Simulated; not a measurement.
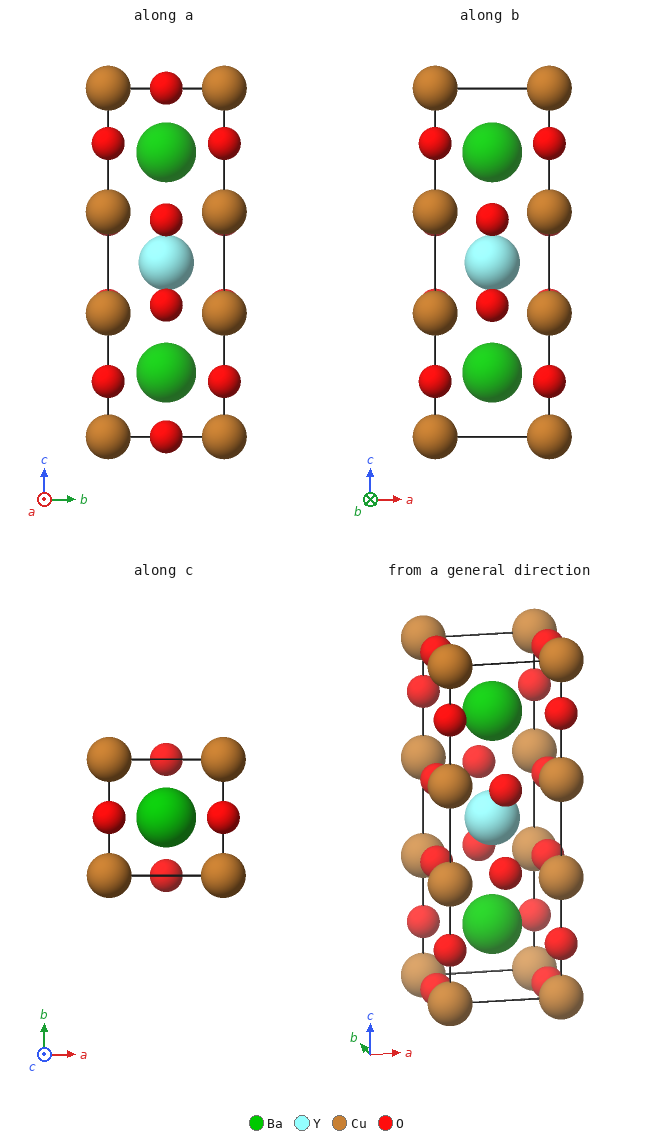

The figure gives a spheres-only picture of the atoms, viewed along the a axis, along the b axis, along the c axis and from a general direction. Lines trace the edges of the conventional unit cell.

Unit-cell dimensions: a = 3.794 Å, b = 3.859 Å, c = 11.585 Å, α = 90.00°, β = 90.00°, γ = 90.00°.

What is the formula unit?

Ba₂YCu₃O₇. The cell holds 2 Ba, 1 Y, 3 Cu, 7 O, counting shared atoms by their share.

Space group?

Pmmm (No. 47).

Note that this is a structure as deposited in the Crystallography Open Database, scaled to 98.2 % of the listed volume, and that it hasn't been relaxed. It was run through an electronic-structure code as a DFT input.

Cost: the run behind this (13 atoms in its input) took 91 s on 2 threads (processor not recorded). The program was a development build.
